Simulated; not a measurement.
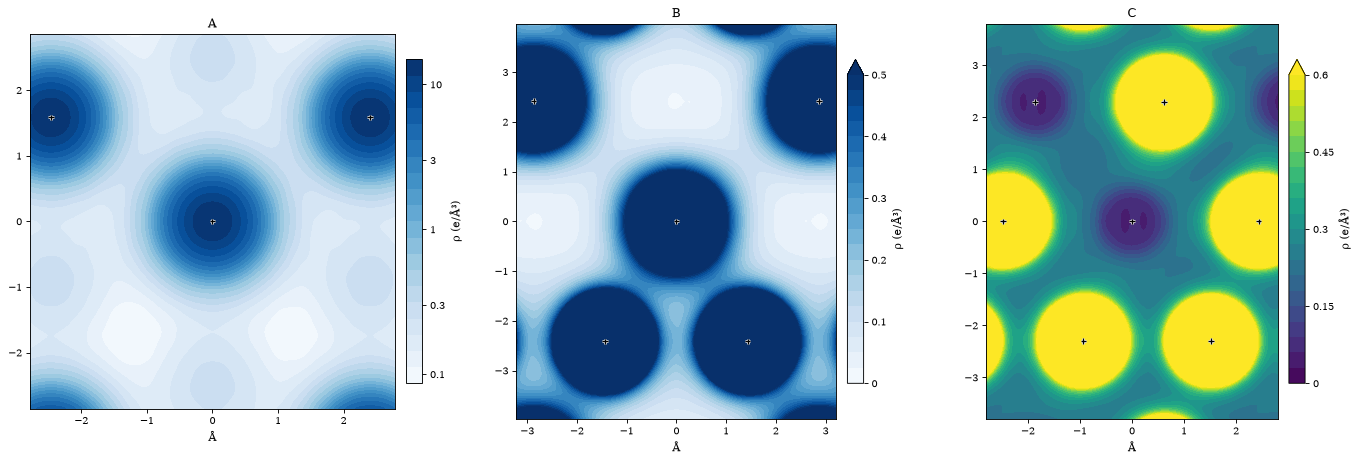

The valence pseudo-density of 3 systems, each on a plane through atoms (crosses mark nuclei in the plane).

Computed with an electronic-structure code, DFT r2SCAN, scalar-relativistic, plane waves, PAW.

System 1: TePd, the (110) plane of the conventional cell. Space group P6₃/mmc.

```
CELL_PARAMETERS angstrom
4.18229 0.00000 0.00000
-2.09114 3.62197 0.00000
0.00000 0.00000 5.73893
ATOMIC_POSITIONS crystal
Te 0.33333 0.66667 0.25000
Te 0.66667 0.33333 0.75000
Pd 0.00000 0.00000 0.00000
Pd 0.00000 0.00000 0.50000
```

System 2: AlNi2, the (110) plane of the conventional cell. Space group P-3m1; a structure from a database of computed crystals, not necessarily the ambient phase; computed without spin polarisation.

System 3: Au, the (110) plane of the conventional cell. Space group P-1; changed on purpose from its base cell (all atoms moved at random, sigma 0.05 A a component).

```
Au
1.0
     2.89029    0.00000    0.00000
    -1.44515    2.50307    0.00000
     0.00000    0.00000    4.86472
Au
2
Cartesian
  0.0464 1.6643 3.6632
  1.3987 0.8388 1.2015
```

Question: Match each panel to its system.

Answer: Panel A is system 3, Au: the plane holds Au. Au–Au (2.88 Å): the density is about 0.28 e/Å³ at the midpoint. Panel B is system 1, TePd: the plane holds Te and Pd. Te–Pd (2.81 Å): ρ is about 0.34 e/Å³ halfway. Panel C is system 2, AlNi2: the plane holds Al and Ni. Al–Ni (2.38 Å): ρ at the midpoint is about 0.35 e/Å³.

Wall-clock times, where recorded: r2SCAN single point (2 atoms), 2 min on one thread of Intel Xeon at 2.5 GHz (Skylake/Cascade Lake); r2SCAN cell relaxation (4 atoms), 3.5 min on one thread of Arm Neoverse V2. The times give a sense of scale, and aren't a controlled comparison. The hosts were shared, so the times are rough. The program was a development build.
